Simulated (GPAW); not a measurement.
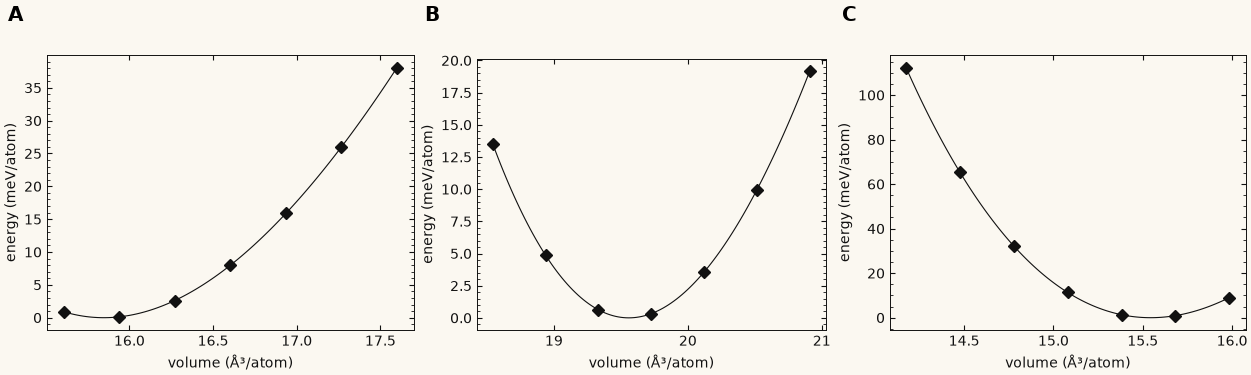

Each panel shows the energy against volume for one of these solids: Al, Fm-3m (No. 225); Pt, Fm-3m (No. 225); ZnS, F-43m (No. 216).

How it was computed, with GPAW 26.7.0: PAW DFT in plane waves, on a grid or in atomic orbitals, no spin polarisation; energies at scaled volumes of the given cell, shape and fractions fixed, counted from the fit's minimum, third-order Birch-Murnaghan fit. Level: BLYP with D4.

Question: Match the panels to the solids.

Answer: A is Al (energy from 0.14 meV/atom to 38.05 meV/atom, V0 15.85 Å³/atom, B0 78 GPa); B is ZnS (energy from 0.32 meV/atom to 19.18 meV/atom, V0 19.56 Å³/atom, B0 74.4 GPa); C is Pt (energy from 1 meV/atom to 112 meV/atom, V0 15.54 Å³/atom, B0 246 GPa).

For Pt, limits of the calculation: spin-orbit coupling left out, heavy elements.

Timing: 3 timed runs behind this (BLYP+D4 equation of state) took 44 to 60 s of wall time each, on one thread of Arm Neoverse V1 or Arm Neoverse V2. The hosts were shared with other jobs, which can slow a run.
